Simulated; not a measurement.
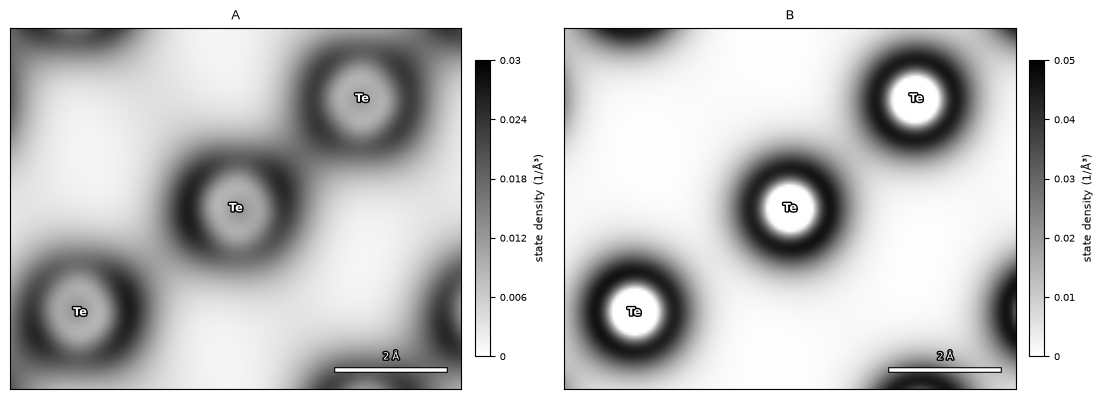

Te: densities of the states in two energy windows, on the (010) plane of the conventional cell.

Space group C2/m. No gap opens at this level; semilocal functionals can close small gaps. Spin-orbit coupling, left out here, splits and shifts the levels of such heavy elements, by tenths of an eV up to several eV. The cell comes from a database of computed structures, not from a measurement.

These are results of DFT PBE, scalar-relativistic, plane waves, PAW, not measurements.

The plotted fields are those of the smooth pseudo-waves, so they aren't physical inside the PAW spheres.

Match the panels to the energy ranges (zero at the Fermi level): −13.7 to −8.3 eV and −4.0 to −2.0 eV.

Panel A: −4.0 to −2.0 eV, the middle third of the occupied valence band, mainly Te 5p (95 %).
Panel B: −13.7 to −8.3 eV, a separate group of bands, mainly Te 5s (90 %) and Te 5p (10 %).
The characters are Löwdin shares on a minimal set of atomic orbitals.

Of two timed runs behind this (inputs of 3 atoms), the shorter took 31 s of wall time and the longer 58 s, on one thread of Arm Neoverse N1. The hosts were shared with other jobs. The program was a development build.
